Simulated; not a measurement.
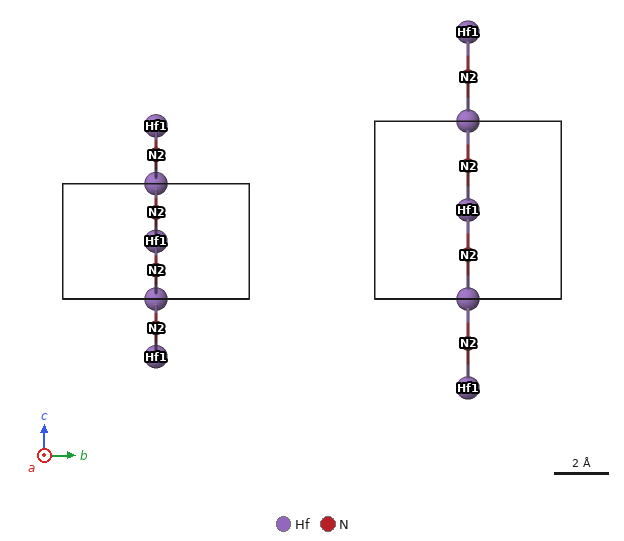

Two geometries of a wire of composition HfN, drawn at one scale. One is the start of a relaxation, the other its converged end. The picture is a ball-and-stick view of the 2 repeat of the cell, with the vacuum cut short, seen along the a axis.

Theory: DFT PBE, scalar-relativistic, plane waves, PAW. (plane-wave cutoff 420 eV; k-point mesh 1 × 1 × 29; occupations gaussian; smearing width 0.05 eV; collinear spin; cell relaxed at fixed a, b, alpha, beta, gamma; force threshold 0.01 eV/Å; at most 45 steps)

Q: Which of the two is the end point?

A: The right one is the relaxed one. Case: strip chain of atoms. The largest moves relative to the layer's centre, 0.44 Å, are those of Hf1 and N2. Largest moves by element: Hf 0.44 Å, N 0.44 Å. Along the periodic axis the drawn cell goes c 4.339 → 6.686 Å (+54.1 %). Among the contacts that change: Hf1–Hf1 2.169 → 3.343 Å, Hf1–N2 2.137 → 1.926 Å. Among the angles between lasting bonds that change: N2–Hf1–N2 61.0° → 120.4°, Hf1–N2–Hf1 61.0° → 120.4°, Hf1–Hf1–N2 120.5° → 150.2°. Over 17 accepted moves (20 points after the start) the energy falls by 4.700 eV per cell of the calculation. Largest force component: 2.1 eV/Å at the start, 0.0012 eV/Å at the end. The SCF was repeated 3 times at an unchanged geometry on a basis and grid sized afresh for the cell, which shifted the energy by 0.415 eV per cell of the calculation at most. The program noted that the starting moments weren't kept. Cost: 10 min on 2 threads of Intel(R) Xeon(R) Platinum 8259CL CPU @ 2.50GHz (Skylake/Cascade Lake), with other jobs on the host, peak memory 0.7 GiB.

Limits of the set-up: the k-point mesh may be coarse for a cell with partly filled bands.
